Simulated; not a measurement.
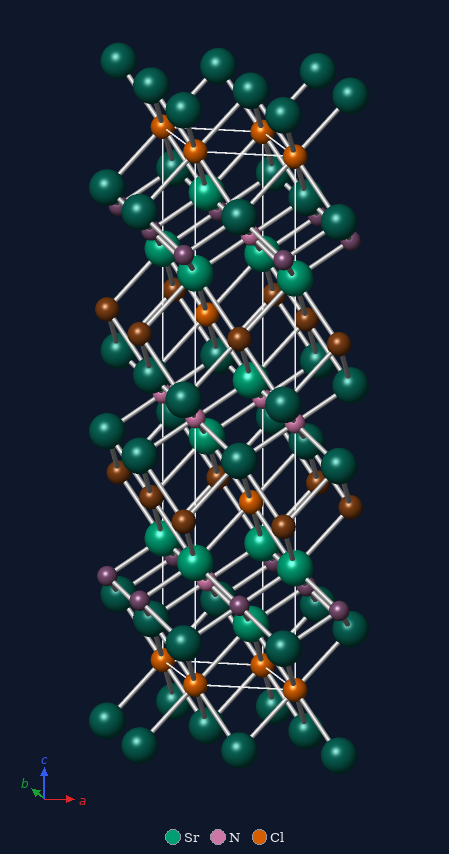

The crystal in a ball-and-stick representation, seen slightly off an axis. The outline marks the conventional unit cell. Bonded atoms from the next cells complete the picture, in fainter colours.

Sr₂NCl, space group R-3m (No. 166), a = 4.034 Å, b = 4.034 Å, c = 21.889 Å, α = 90.00°, β = 90.00°, γ = 120.00°. The model was built from a structure based on an entry of the Crystallography Open Database. The cell was then strained or its atoms displaced on purpose. It went into a calculation with the program.

This one geometry was computed with an electronic-structure code (DFT, plane waves, PAW) at three levels of theory: PBE, HSE06 and r2SCAN. It was relaxed with r2SCAN and then strained.

How does the band gap change with the level of theory?

Answer. PBE: a gap of 1.63 eV, indirect; r2SCAN: a gap of 2.07 eV, indirect; HSE06: a gap of 2.55 eV, indirect.

Collect the results in a table.

Answer.
| level | cutoff (eV) | k-mesh of the run's cell | gap (eV) | pressure (GPa) |
| --- | --- | --- | --- | --- |
| PBE | 420 | 8×8×8 | 1.63 | -3.5 |
| HSE06 | 420 | 6×6×6 | 2.55 | -4.5 |
| r2SCAN | 500 | 8×8×8 | 2.07 | -4.6 |

Gaps are taken on the k-mesh, the band path or extra points of each run.

Wall-clock times with 4 atoms in the input: PBE single point, 4.5 s; r2SCAN single point, 14 s; HSE06 single point, 3.6 min. They ran on 4 threads of Arm Neoverse N1. Launch command: `dft run input.yaml --threads 4 --pin off --max-ram 3686MiB --backend cpu --events-out ev --progress --plain --runs-dir out`. This isn't a like-for-like benchmark. The hosts were shared, and the program was a development build.
